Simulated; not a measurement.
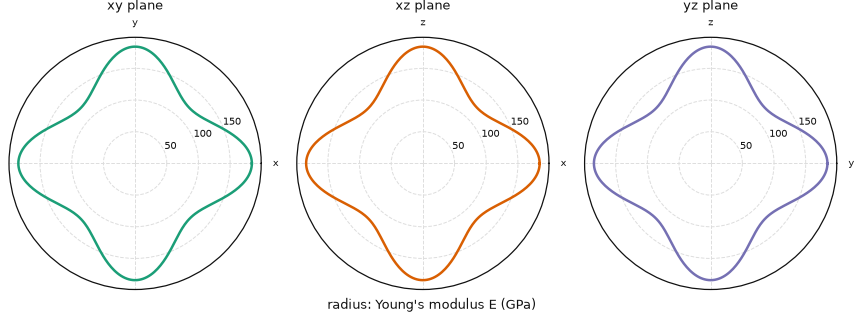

Plotted: Young's modulus as a function of direction in the xy, xz and yz planes for Li₂O, space group Fm-3m (No. 225).

The given structure:
```
CELL_PARAMETERS angstrom
0.00000 2.32685 2.32685
2.32685 0.00000 2.32685
2.32685 2.32685 0.00000
ATOMIC_POSITIONS crystal
O 0.00000 0.00000 0.00000
Li 0.25000 0.25000 0.25000
Li 0.75000 0.75000 0.75000
```

Calculation: plane-wave DFT, no spin polarisation; elastic constants in Voigt order on the axes of the given cell. Level: LDA.

- k mesh: 7×7×7
- occupations: fixed
- potentials: built-in PAW
- wave cutoff: 420 eV
- density cutoff: 1680 eV
- program settings: xc grid level 1

Between which limits does E lie over all directions?

Over all directions E runs from 110 to 184 GPa, a ratio of 1.67.

What is E along the Cartesian axes and along their diagonal?

E is 184 GPa along x, y and z alike, and 110 GPa along the body diagonal x + y + z.

Note: cell stressed by over 3 GPa.

Run time: the LDA elastic-constant run behind this (3 atoms in its input) took 2.6 s of wall time on 2 threads of Intel Xeon Platinum 8488C (Sapphire Rapids), with a peak memory of 0.33 GiB. The host was shared, and the program was a development build.
